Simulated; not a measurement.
## Run report: Ti16S, geometry relaxation (part 2 of 2)

The same run, continued: Ti16S (slab, 17 atoms in the cell); DFT PBE, scalar-relativistic, plane waves, PAW, PAW set soft_1, no spin polarisation; cutoff 420 eV, 4×4×1 k-mesh, Gaussian smearing of 0.1 eV. The structure derives from an entry of the Crystallography Open Database. The input holds or restrains some coordinates.

### Output, continued
```
  k-point 0: bands = ["-54.9191", "-54.9063", "-54.9018", "-54.8936", "-54.8013", "-54.7869", "-54.7106", "-54.6963", "-54.1851", "-54.1460", "-54.1449", "-54.1334", "-54.0700", "-54.0312", "-54.0066", "-53.9812", "-31.2975", "-31.2957", "-31.2810", "-31.2443", "-31.2347", "-31.2308", "-31.2218", "-31.2181", "-31.1890", "-31.1765", "-31.1544", "-31.1384", "-31.1370", "-31.1051", "-31.0936", "-31.0899", "-31.0648", "-31.0606", "-31.0461", "-31.0175", "-30.9954", "-30.9868", "-30.9489", "-30.9180", "-30.5980", "-30.5852", "-30.5723", "-30.5717", "-30.5445", "-30.5309", "-30.5301", "-30.4397", "-30.4355", "-30.4325", "-30.3848", "-30.3629", "-30.3560", "-30.2814", "-30.2418", "-30.2415", "-30.1940", "-30.1875", "-30.1833", "-30.1822", "-30.1537", "-30.1524", "-30.1236", "-30.1223", "-10.3912", "-3.1484", "-1.7423", "-1.4109", "-1.1920", "-1.0305", "-0.3336", "-0.3317", "-0.3112", "-0.3004", "0.0367", "0.1791", "0.2066", "0.2259", "0.2443", "0.2504", "0.3347", "0.4821", "0.7899", "1.2535", "1.2755", "1.3896", "1.4253", "1.4287", "1.7215", "1.7347", "1.7473", "1.7474", "1.8980", "1.9028", "1.9116", "1.9193", "1.9363", "1.9923", "2.1185", "2.1859", "2.3075", "2.4555", "2.5427", "2.6796", "2.8098", "2.8462", "2.8817", "2.9020", "2.9150", "3.0052", "3.0375", "3.0471", "3.1312", "3.1330", "3.1888", "3.3256", "3.3452", "3.5075", "3.5855"]
  k-point 1: bands = ["-54.9172", "-54.9069", "-54.9017", "-54.8949", "-54.7992", "-54.7890", "-54.7086", "-54.6984", "-54.1806", "-54.1528", "-54.1433", "-54.1353", "-54.0685", "-54.0279", "-54.0083", "-53.9819", "-31.2943", "-31.2898", "-31.2822", "-31.2552", "-31.2295", "-31.2199", "-31.2122", "-31.1924", "-31.1880", "-31.1775", "-31.1440", "-31.1368", "-31.1248", "-31.1104", "-31.0897", "-31.0853", "-31.0832", "-31.0690", "-31.0474", "-31.0208", "-31.0145", "-30.9806", "-30.9587", "-30.9409", "-30.5988", "-30.5820", "-30.5802", "-30.5696", "-30.5424", "-30.5325", "-30.5258", "-30.4707", "-30.4285", "-30.4208", "-30.3765", "-30.3723", "-30.3589", "-30.2638", "-30.2495", "-30.2183", "-30.1944", "-30.1853", "-30.1818", "-30.1788", "-30.1575", "-30.1521", "-30.1356", "-30.1326", "-10.3880", "-2.9091", "-1.6427", "-1.5680", "-1.1580", "-0.9903", "-0.8925", "-0.2017", "-0.1293", "-0.1164", "0.1573", "0.2399", "0.2836", "0.3347", "0.3389", "0.4082", "0.4546", "0.5012", "0.8562", "1.2732", "1.2825", "1.2952", "1.3612", "1.3897", "1.4494", "1.6353", "1.7402", "1.7590", "1.8119", "1.8303", "1.8778", "1.9138", "2.0035", "2.0316", "2.0961", "2.1501", "2.2884", "2.4033", "2.4109", "2.5399", "2.6708", "2.6805", "2.7982", "2.8716", "2.9144", "2.9429", "3.0011", "3.0455", "3.1359", "3.1531", "3.1741", "3.2145", "3.2730", "3.3211", "3.3625"]
  k-point 2: bands = ["-54.9144", "-54.9092", "-54.9001", "-54.8971", "-54.7942", "-54.7939", "-54.7040", "-54.7030", "-54.1712", "-54.1642", "-54.1395", "-54.1393", "-54.0671", "-54.0238", "-54.0108", "-53.9826", "-31.2902", "-31.2861", "-31.2745", "-31.2711", "-31.2210", "-31.2210", "-31.1869", "-31.1862", "-31.1632", "-31.1551", "-31.1412", "-31.1393", "-31.1346", "-31.1322", "-31.0851", "-31.0792", "-31.0792", "-31.0785", "-31.0558", "-31.0270", "-31.0107", "-30.9992", "-30.9678", "-30.9626", "-30.6063", "-30.5879", "-30.5666", "-30.5601", "-30.5540", "-30.5243", "-30.5182", "-30.5087", "-30.4118", "-30.4030", "-30.3974", "-30.3942", "-30.3266", "-30.2752", "-30.2390", "-30.1970", "-30.1931", "-30.1820", "-30.1734", "-30.1705", "-30.1667", "-30.1593", "-30.1492", "-30.1460", "-10.3848", "-2.2928", "-2.2297", "-1.4367", "-1.3484", "-1.1263", "-0.5428", "-0.5294", "0.2261", "0.2307", "0.2429", "0.2904", "0.3088", "0.3946", "0.4489", "0.4521", "0.7956", "0.8159", "0.8420", "0.8432", "0.9731", "1.0910", "1.4371", "1.4459", "1.4488", "1.6069", "1.6153", "1.6643", "1.6670", "1.6930", "1.7356", "2.0094", "2.0905", "2.1782", "2.2150", "2.2372", "2.2837", "2.2963", "2.3363", "2.4029", "2.4368", "2.4559", "2.5320", "2.6837", "2.8966", "2.9107", "2.9208", "2.9243", "3.0559", "3.1331", "3.1365", "3.2286", "3.2320", "3.2981", "3.3298"]
  k-point 8: bands = ["-54.9111", "-54.9039", "-54.9033", "-54.9024", "-54.7936", "-54.7934", "-54.7045", "-54.7036", "-54.1605", "-54.1555", "-54.1529", "-54.1491", "-54.0639", "-54.0243", "-54.0095", "-53.9829", "-31.2836", "-31.2784", "-31.2779", "-31.2753", "-31.1857", "-31.1846", "-31.1598", "-31.1576", "-31.1541", "-31.1510", "-31.1501", "-31.1445", "-31.1434", "-31.1394", "-31.0893", "-31.0875", "-31.0738", "-31.0642", "-31.0601", "-31.0483", "-31.0187", "-31.0159", "-31.0074", "-31.0013", "-30.5958", "-30.5757", "-30.5644", "-30.5528", "-30.5107", "-30.5097", "-30.5049", "-30.5026", "-30.4476", "-30.4416", "-30.4399", "-30.4367", "-30.2917", "-30.2610", "-30.2464", "-30.2247", "-30.1980", "-30.1919", "-30.1886", "-30.1685", "-30.1448", "-30.1404", "-30.1367", "-30.1354", "-10.3826", "-1.7417", "-1.6688", "-1.5568", "-1.3104", "-0.9819", "-0.9804", "-0.9489", "-0.0010", "0.1712", "0.2441", "0.2703", "0.9655", "0.9821", "0.9935", "1.0004", "1.0086", "1.0318", "1.0538", "1.0735", "1.0829", "1.1155", "1.2100", "1.3246", "1.3903", "1.3909", "1.4053", "1.4071", "1.5212", "1.5501", "1.7272", "1.8378", "1.9493", "1.9603", "1.9751", "2.0320", "2.0624", "2.0806", "2.0891", "2.1468", "2.2756", "2.2774", "2.2964", "2.6493", "2.7345", "2.7350", "2.7458", "2.7770", "2.8670", "2.8746", "2.8772", "2.8812", "2.9600", "3.0465", "3.0917"]
--- Relaxed structure (3 steps of the walk, 3 accepted, 0 SCFs on fresh bases) ---
  F+E_penalty+E_count = -40889.41616187 eV   max|allowed force component| = 4.938e-4 eV/Å
  atoms:
    - { symbol: Ti, position: [0.25, 0.25, 0.19822226919999997] }
    - { symbol: Ti, position: [0.25, 0.7500000000000001, 0.19822226919999997] }
    - { symbol: Ti, position: [0.7500000000000001, 0.25, 0.19822226919999997] }
    - { symbol: Ti, position: [0.7500000000000001, 0.7500000000000001, 0.19822226919999997] }
    - { symbol: Ti, position: [0.0, 0.0, 0.27888227849999997] }
    - { symbol: Ti, position: [0.0, 0.5, 0.27888227849999997] }
    - { symbol: Ti, position: [0.5, 0.0, 0.27888227849999997] }
    - { symbol: Ti, position: [0.5, 0.5, 0.27888227849999997] }
    - { symbol: Ti, position: [0.25, 0.25, 0.35518652789999994] }
    - { symbol: Ti, position: [0.25, 0.7500000000000001, 0.35518652789999994] }
    - { symbol: Ti, position: [0.7500000000000001, 0.25, 0.35518652789999994] }
    - { symbol: Ti, position: [0.7500000000000001, 0.7500000000000001, 0.35518652789999994] }
    - { symbol: Ti, position: [0.0, 0.0, 0.4301109761] }
    - { symbol: Ti, position: [0.0, 0.5, 0.4301109761] }
    - { symbol: Ti, position: [0.5, 0.0, 0.4301109761] }
    - { symbol: Ti, position: [0.5, 0.5, 0.4301109761] }
    - { symbol: S, position: [0.0625, 0.25, 0.5101291803441456] }
```

### Trajectory as extended XYZ (Å, eV, eV/Å), 3 frames, from step=1 to step=3
```
17
Lattice="6.5107 0.0000 0.0000 0.0000 6.5107 0.0000 0.0000 0.0000 20.1794" Properties=species:S:1:pos:R:3:forces:R:3 step=1 energy=-40889.41486
Ti    1.6277    1.6277    4.0000    0.0080   0.0000   0.5596
Ti    1.6277    4.8830    4.0000   -0.0131   0.0000   0.5581
Ti    4.8830    1.6277    4.0000   -0.0222   0.0000   0.5557
Ti    4.8830    4.8830    4.0000   -0.0198   0.0000   0.5685
Ti    0.0000    0.0000    5.6277    0.0634  -0.0227  -0.5737
Ti    0.0000    3.2553    5.6277    0.0634   0.0227  -0.5737
Ti    3.2553    0.0000    5.6277   -0.0258   0.1310  -0.5319
Ti    3.2553    3.2553    5.6277   -0.0258  -0.1310  -0.5319
Ti    1.6277    1.6277    7.1674    0.0318   0.0000  -0.0579
Ti    1.6277    4.8830    7.1674    0.3813   0.0000  -0.1293
Ti    4.8830    1.6277    7.1674   -0.2220   0.0000  -0.2567
Ti    4.8830    4.8830    7.1674   -0.3390   0.0000  -0.2139
Ti    0.0000    0.0000    8.6794   -0.3251  -0.1091   0.5016
Ti    0.0000    3.2553    8.6794   -0.3251   0.1091   0.5016
Ti    3.2553    0.0000    8.6794    0.0670  -0.2357  -0.1154
Ti    3.2553    3.2553    8.6794    0.0670   0.2357  -0.1154
S     0.4069    1.6277   10.3112    0.6361   0.0000  -0.1494
17
Lattice="6.5107 0.0000 0.0000 0.0000 6.5107 0.0000 0.0000 0.0000 20.1794" Properties=species:S:1:pos:R:3:forces:R:3 step=2 energy=-40889.41605
Ti    1.6277    1.6277    4.0000    0.0072   0.0000   0.5584
Ti    1.6277    4.8830    4.0000   -0.0130   0.0000   0.5577
Ti    4.8830    1.6277    4.0000   -0.0215   0.0000   0.5546
Ti    4.8830    4.8830    4.0000   -0.0201   0.0000   0.5685
Ti    0.0000    0.0000    5.6277    0.0633  -0.0224  -0.5741
Ti    0.0000    3.2553    5.6277    0.0633   0.0224  -0.5741
Ti    3.2553    0.0000    5.6277   -0.0256   0.1308  -0.5300
Ti    3.2553    3.2553    5.6277   -0.0256  -0.1308  -0.5300
Ti    1.6277    1.6277    7.1674    0.0327   0.0000  -0.0496
Ti    1.6277    4.8830    7.1674    0.3837   0.0000  -0.1299
Ti    4.8830    1.6277    7.1674   -0.2244   0.0000  -0.2559
Ti    4.8830    4.8830    7.1674   -0.3427   0.0000  -0.2153
Ti    0.0000    0.0000    8.6794   -0.3404  -0.1580   0.4513
Ti    0.0000    3.2553    8.6794   -0.3404   0.1580   0.4513
Ti    3.2553    0.0000    8.6794    0.0687  -0.2387  -0.1191
Ti    3.2553    3.2553    8.6794    0.0687   0.2387  -0.1191
S     0.4069    1.6277   10.2991    0.6660   0.0000  -0.0443
17
Lattice="6.5107 0.0000 0.0000 0.0000 6.5107 0.0000 0.0000 0.0000 20.1794" Properties=species:S:1:pos:R:3:forces:R:3 step=3 energy=-40889.41616
Ti    1.6277    1.6277    4.0000    0.0071   0.0000   0.5581
Ti    1.6277    4.8830    4.0000   -0.0130   0.0000   0.5575
Ti    4.8830    1.6277    4.0000   -0.0214   0.0000   0.5542
Ti    4.8830    4.8830    4.0000   -0.0203   0.0000   0.5684
Ti    0.0000    0.0000    5.6277    0.0633  -0.0224  -0.5741
Ti    0.0000    3.2553    5.6277    0.0633   0.0224  -0.5741
Ti    3.2553    0.0000    5.6277   -0.0256   0.1312  -0.5295
Ti    3.2553    3.2553    5.6277   -0.0256  -0.1312  -0.5295
Ti    1.6277    1.6277    7.1674    0.0333   0.0000  -0.0471
Ti    1.6277    4.8830    7.1674    0.3840   0.0000  -0.1306
Ti    4.8830    1.6277    7.1674   -0.2255   0.0000  -0.2562
Ti    4.8830    4.8830    7.1674   -0.3435   0.0000  -0.2161
Ti    0.0000    0.0000    8.6794   -0.3471  -0.1793   0.4298
Ti    0.0000    3.2553    8.6794   -0.3471   0.1793   0.4298
Ti    3.2553    0.0000    8.6794    0.0695  -0.2400  -0.1206
Ti    3.2553    3.2553    8.6794    0.0695   0.2400  -0.1206
S     0.4069    1.6277   10.2941    0.6789   0.0000   0.0005
```

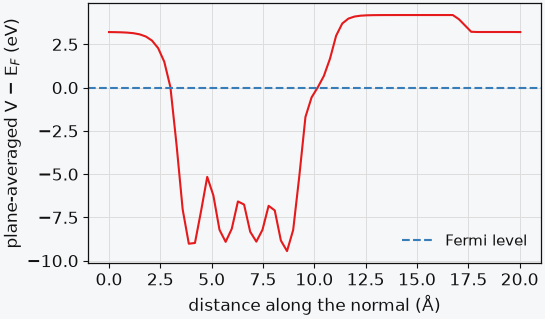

Fig. 1: Plane average of the electrostatic potential energy of an electron across the cell, from the Fermi level. The vacuum level lies 4.19 eV above the Fermi level on the upper side and 3.21 eV on the lower.

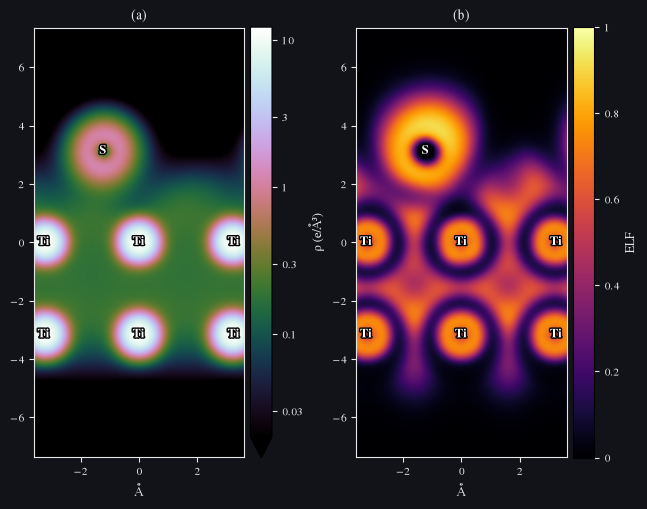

Fig. 2: (a) valence charge density (pseudo); (b) electron localisation function on the (010) plane of the calculation cell, a cut from vacuum to vacuum. The density dies away to nearly zero in the vacuum. The strong features right at Ti lie inside the PAW spheres (semicore, d or f shells) and say nothing about bonding. In a PAW calculation such maps are meaningful between the atoms, not at the nuclei.

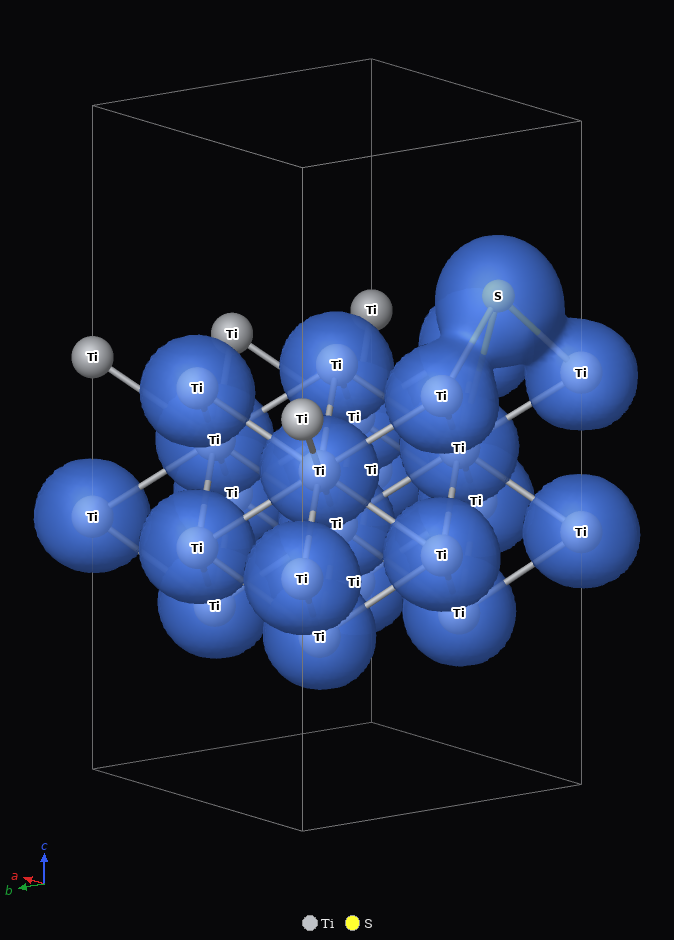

Fig. 3: Isosurface of the valence electron density at 0.3 e/Å³ (blue), seen at an oblique angle. Sticks mark near contacts. At this value the density breaks into separate islands; it holds about 80 % of the electrons treated as valence (semicore included). It is pinched off along the Ti–Ti (2.75 Å) and Ti–Ti (2.82 Å) contacts. On the grid the lowest density along these lines, outside the cores, is 0.54 e/Å³ (Ti–S, 2.33 Å), 0.21 e/Å³ (Ti–Ti, 2.75 Å) and 0.2 e/Å³ (Ti–Ti, 2.82 Å).

This output came from the following input.

### Input
```yaml
crystal:
  lattice:
    - [6.5106718526, 0.0, 0.0]
    - [0.0, 6.5106718526, 0.0]
    - [0.0, 0.0, 20.1793674177]
  atoms:
    - { symbol: Ti, position: [0.25, 0.25, 0.1982222692] }
    - { symbol: Ti, position: [0.25, 0.75, 0.1982222692] }
    - { symbol: Ti, position: [0.75, 0.25, 0.1982222692] }
    - { symbol: Ti, position: [0.75, 0.75, 0.1982222692] }
    - { symbol: Ti, position: [0.0, 0.0, 0.2788822785] }
    - { symbol: Ti, position: [0.0, 0.5, 0.2788822785] }
    - { symbol: Ti, position: [0.5, 0.0, 0.2788822785] }
    - { symbol: Ti, position: [0.5, 0.5, 0.2788822785] }
    - { symbol: Ti, position: [0.25, 0.25, 0.3551865279] }
    - { symbol: Ti, position: [0.25, 0.75, 0.3551865279] }
    - { symbol: Ti, position: [0.75, 0.25, 0.3551865279] }
    - { symbol: Ti, position: [0.75, 0.75, 0.3551865279] }
    - { symbol: Ti, position: [0.0, 0.0, 0.4301109761] }
    - { symbol: Ti, position: [0.0, 0.5, 0.4301109761] }
    - { symbol: Ti, position: [0.5, 0.0, 0.4301109761] }
    - { symbol: Ti, position: [0.5, 0.5, 0.4301109761] }
    - { symbol: S, position: [0.0625, 0.25, 0.5109797809] }
basis:
  ecutwfc: 420
kpoints:
  mp_grid: { grid: [4, 4, 1] }
hamiltonian:
  xc: pbe
  pseudopotentials: { kind: paw, paw: { folder: soft_1 } }
scf:
  occupations: { method: gaussian, width: 0.1 }
output:
  forces: true
  eigenvalues: true
  write_density: true
  write_potential: true
  elf: true
  volumetric_format: npy
relax:
  adjacent_minimum: "off"
  f_tol: 0.025
  max_steps: 16
  constraints:
    - { sites: [0, 1, 2, 3, 4, 5, 6, 7, 8, 9, 10, 11, 12, 13, 14, 15] }
    - { sites: [16], fix: xy }
efield:
  axis: 3
  dipole_correction: true
  ramp_width: 0.04
```

Command:
```bash
dft run input.yaml --threads 4 --pin off --max-ram 12288MiB --backend cpu --events-out ev --progress --plain --runs-dir out
```

### Summary

| quantity | value |
| --- | --- |
| outcome | converged under the restraints of the input |
| electrons treated | 198 |
| free energy | −40889.4162 eV |
| work function, top face | 4.19 eV |
| work function, bottom face | 3.21 eV |
| Fermi energy | 2.109 eV |
| gap on the k-point mesh | none (metallic) |
| final volume | 855.38 Å³ |
| work function (upper face) | 4.19 eV |
| largest force (length of the vector) at the end, held atoms and coordinates included | 0.679 eV/Å |
| hardware | 4 threads of Arm Neoverse V2, 24 GiB of memory available, shared host |
| wall time | 93 s (CPU time 5.8 min) |
| peak memory | 2.3 GiB |

### Notes

Notes on the run: the exchange-correlation potential is rough where the density is thin.
